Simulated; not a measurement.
## Energy of GeSe along an even scaling of the cell

System: GeSe (Pnma, 8 atoms in the cell).
Method: Kohn-Sham DFT of a periodic cell, LDA, spin-orbit coupling, built-in PAW, no spin polarisation.

The 6 runs differ only in the geometry, by an even scaling of the cell at fixed fractional positions. The structure derives from an entry of the Crystallography Open Database.

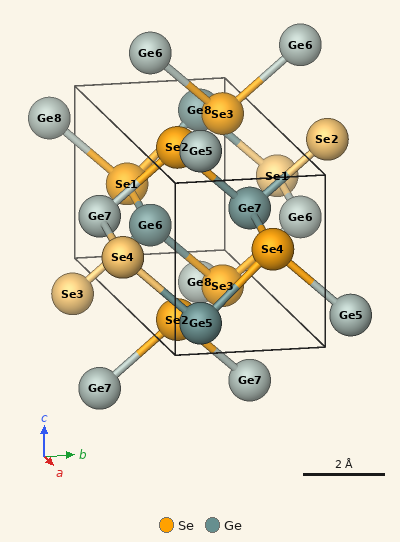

Figure 1. The structure of run 4 (ball-and-stick view of the cell of the calculation, seen slightly off an axis; neighbours outside the cell are drawn fainter; atoms are numbered from 1 in the order of the input).

**Input of run 4**
```yaml
crystal:
  lattice:
    - [10.8614590362, 0.0, 0.0]
    - [0.0, 3.8452987505, 0.0]
    - [0.0, 0.0, 4.4090074679]
  atoms:
    - { symbol: Se, position: [0.148, 0.25, 0.503] }
    - { symbol: Se, position: [0.648, 0.25, 0.997] }
    - { symbol: Se, position: [0.352, 0.75, 0.003] }
    - { symbol: Se, position: [0.852, 0.75, 0.497] }
    - { symbol: Ge, position: [0.879, 0.25, 0.106] }
    - { symbol: Ge, position: [0.379, 0.25, 0.394] }
    - { symbol: Ge, position: [0.621, 0.75, 0.606] }
    - { symbol: Ge, position: [0.121, 0.75, 0.894] }
hamiltonian:
  xc: lda
  pseudopotentials: { kind: paw_fr }
magnetization:
  noncollinear: true
  spin_orbit: true
kpoints:
  mp_grid: { grid: [3, 7, 6] }
scf:
  occupations: { method: fermi_dirac, width: 0.05 }
output:
  forces: true
  stress: true
  eigenvalues: true
```

Command:
```bash
dft run input.yaml --threads 2 --pin off --max-ram 5120MiB --backend cpu --events-out ev --progress --plain --runs-dir out
```

Run 5 differs from it as follows:
```diff
-    - [10.8614590362, 0.0, 0.0]
-    - [0.0, 3.8452987505, 0.0]
-    - [0.0, 0.0, 4.4090074679]
+    - [10.9319899672, 0.0, 0.0]
+    - [0.0, 3.8702689226, 0.0]
+    - [0.0, 0.0, 4.4376381887]
```

**Results, with one run withheld**

| run | volume per atom (Å³) | free energy per atom, from the lowest run given (meV) | pressure (GPa) | gap on the mesh (eV) |
| --- | --- | --- | --- | --- |
| 1 | 21.213 | 4.71 | 2.45 | 0.42 |
| 2 | 21.664 | 0.00 | 0.92 | 0.47 |
| 3 | 22.567 | 2.39 | −1.68 | 0.56 |
| 4 | 23.018 | 8.70 | −2.78 | 0.60 |
| 5 | 23.469 | ? | ? | ? |
| 6 | 23.921 | 29.88 | −4.67 | 0.67 |

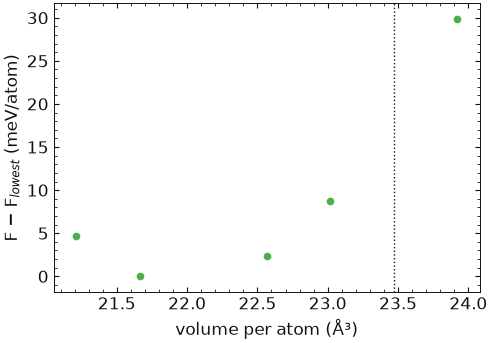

Figure 2. Free energy per atom of the runs given; the dotted line marks run 5.

Estimate the energy of run 5 from the others.

A cubic polynomial in V^(−2/3) (the Birch–Murnaghan form), fitted to the 5 runs given, misses them by under 0.01 meV per atom. With x = V^(−2/3) − 0.12569 Å⁻², it reads F = 1.2033 − 2255.8 x + 6.1797e+05 x² + 6.6024e+05 x³ (meV per atom). At run 5 it gives 17.95 meV per atom, and the run itself gives 17.97. The slope of the fit gives a pressure −dF/dV of −3.77 GPa there, and the run prints −3.78 GPa. The fit has its minimum at 21.963 Å³ per atom, where V d²F/dV² gives 65.5 GPa. Cell shape and fractional positions are held, so this is the stiffness under even scaling; the relaxed bulk modulus wasn't computed and can be far lower in a crystal of layers, chains or molecules like this one. The gap on the mesh goes, without turning, from 0.42 eV in run 1 to 0.67 eV in run 6; run 5 has 0.63 eV. These are gaps of this functional on this mesh, which can miss the band edges; they aren't the measured gap.

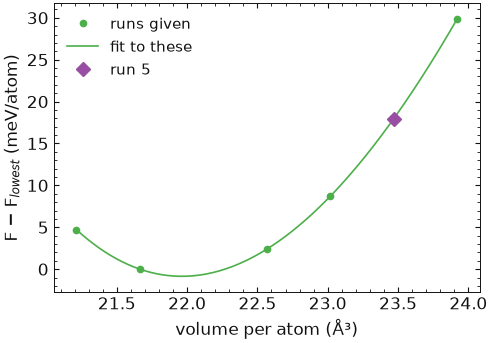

Figure 3. The fit and the withheld run.

**Output, shortened to warnings, some set-up lines, iterations and results (run 5)**
```
Basis set: ecut = 420 eV, 3703 PW (Γ)
Symmetry: 8 space group operations + 8 with time reversal
k-points: 32 of 126
Initial density: superposition of atomic densities (chi_scale 0.1, normalization cell, long waves kept (reshape's long-wave potential 0.02 eV rms))
[...]
SCF iter   1: F=—  HF=-38399.610370 eV  |F-HF|=—  |Δ(HF+E_count)|=         —  Δρ=3.48e-2  dr2=3.64e0  dr2_m=0.00e0 (ungated)  ethr=3.10e-3  |M|=0.00e0 ∫|m|=0.00e0 μB  …
SCF iter   2: F=—  HF=-38398.894597 eV  |F-HF|=—  |Δ(HF+E_count)|=   7.16e-1  Δρ=2.22e-2  dr2=1.23e0  dr2_m=0.00e0 (ungated)  ethr=3.03e-3  |M|=0.00e0 ∫|m|=0.00e0 μB  …
SCF iter   3: F=—  HF=-38398.503144 eV  |F-HF|=—  |Δ(HF+E_count)|=   3.91e-1  Δρ=7.59e-3  dr2=8.95e-2  dr2_m=0.00e0 (ungated)  ethr=1.03e-3  |M|=0.00e0 ∫|m|=0.00e0 μB  …
SCF iter   4: F=—  HF=-38398.474061 eV  |F-HF|=—  |Δ(HF+E_count)|=   2.91e-2  Δρ=1.77e-3  dr2=6.47e-3  dr2_m=0.00e0 (ungated)  ethr=7.46e-5  |M|=0.00e0 ∫|m|=0.00e0 μB  …
SCF iter   5: F=—  HF=-38398.473363 eV  |F-HF|=—  |Δ(HF+E_count)|=   6.98e-4  Δρ=4.05e-4  dr2=3.07e-4  dr2_m=0.00e0 (ungated)  ethr=5.40e-6  |M|=0.00e0 ∫|m|=0.00e0 μB  …
SCF iter   6: F=—  HF=-38398.473394 eV  |F-HF|=—  |Δ(HF+E_count)|=   3.12e-5  Δρ=1.51e-4  dr2=3.09e-5  dr2_m=0.00e0 (ungated)  ethr=2.56e-7  |M|=0.00e0 ∫|m|=0.00e0 μB  …
SCF iter   7: F=—  HF=-38398.473264 eV  |F-HF|=—  |Δ(HF+E_count)|=   1.31e-4  Δρ=4.33e-5  dr2=3.11e-6  dr2_m=0.00e0 (ungated)  ethr=2.58e-8  |M|=0.00e0 ∫|m|=0.00e0 μB  …
SCF iter   8: F=—  HF=-38398.473264 eV  |F-HF|=—  |Δ(HF+E_count)|=   9.30e-7  Δρ=9.26e-6  dr2=1.48e-7  dr2_m=0.00e0 (ungated)  ethr=2.59e-9  |M|=0.00e0 ∫|m|=0.00e0 μB  …
SCF iter   9: F=-38398.473264 eV  HF=-38398.473264 eV  |F-HF|=6.91e-10  |Δ(HF+E_count)|=   1.83e-8  Δρ=1.76e-6  dr2=4.67e-9  dr2_m=0.00e0 (ungated)  ethr=8.33e-11  |M|=0.00e0 …
SCF 1 converged in 9 iterations: F = -38398.473264 eV  dr2 = 4.67e-9
SCF converged after 9 iterations
Magnetization: |M| = 0.0000 μB,  M = (+0.0000, +0.0000, +0.0000) μB
Absolute magnetization: 0.0000 μB (∫|m|)
  site 0: m = (+0.0000, +0.0000, +0.0000) μB, |m| = 0.0000 μB  (R = 1.06 Å)
  site 1: m = (+0.0000, +0.0000, +0.0000) μB, |m| = 0.0000 μB  (R = 1.06 Å)
  site 2: m = (+0.0000, +0.0000, +0.0000) μB, |m| = 0.0000 μB  (R = 1.06 Å)
  site 3: m = (+0.0000, +0.0000, +0.0000) μB, |m| = 0.0000 μB  (R = 1.06 Å)
  site 4: m = (+0.0000, +0.0000, +0.0000) μB, |m| = 0.0000 μB  (R = 1.06 Å)
  site 5: m = (+0.0000, +0.0000, +0.0000) μB, |m| = 0.0000 μB  (R = 1.06 Å)
  site 6: m = (+0.0000, +0.0000, +0.0000) μB, |m| = 0.0000 μB  (R = 1.06 Å)
  site 7: m = (+0.0000, +0.0000, +0.0000) μB, |m| = 0.0000 μB  (R = 1.06 Å)
Free energy (F): -38398.473264 eV
Harris-Foulkes:  -38398.473264 eV  (|F-HF|=6.91e-10)
Internal energy: -38398.473217 eV  (E = F + TS)
E sigma→0 (E₀):  -38398.473241 eV
Entropy (-TS):   -0.000048 eV (-0.006 meV/atom)
Fermi energy:    8.309821 eV
--- Per-component energies (eV) ---
  E_band       = -2157.528626
  E_kinetic    = 913.606040
  E_local      = -18964.621413  (includes V_loc(G=0)·N_el)
  E_nonlocal   = -686.064761
  E_hartree    = 8805.165456
  E_xc         = -713.029773
  E_vxc        = -650.988713  (∫ρ·V_xc dr)
  E_paw        = -15056.473277  (= ΣΔE_a)
  E_vpaw       = -379.788107  (= ΣTr[D̂ρ^β])
  E_aug_tail   = -0.001413  (compensation charges beyond the density's cutoff)
  E_ewald      = -12713.606816
  E_core_change = 16.552740  (= ΣΔE_core)
  E_smearing   = -0.000048  (= −TS)
  E_closure    = -0.000000  (closes the sum)
  Σ components = -38398.473264   (vs F -38398.473264, Δ=0.00e0)
--- Forces (eV/Å), atoms counted from 1 ---
  atom   1  Se     0.00010147     0.00000000     0.21124569
  atom   2  Se     0.00010147     0.00000000    -0.21124569
  atom   3  Se    -0.00010147     0.00000000     0.21124569
  atom   4  Se    -0.00010147     0.00000000    -0.21124569
  atom   5  Ge    -0.17267044     0.00000000     0.24128374
  atom   6  Ge    -0.17267044     0.00000000    -0.24128374
  atom   7  Ge     0.17267044     0.00000000     0.24128374
  atom   8  Ge     0.17267044     0.00000000    -0.24128374
  max |Σ_I F_I| component: 1.11e-16 eV/Å
--- Stress (GPa, compression-positive) ---
       -3.265055       0.000000       0.000000
        0.000000      -3.842516       0.000000
        0.000000       0.000000      -4.222472
  P = ⅓ Tr σ = -3.7767 GPa (-37.767 kbar)
```

Time and hardware: 6 timed runs behind this (LDA single point with spin-orbit coupling; inputs of 8 atoms) took 98 s to 1.9 min of wall time each (median 1.8 min), on 2 threads of Arm Neoverse V1. The hosts were shared, and the program was a development build.
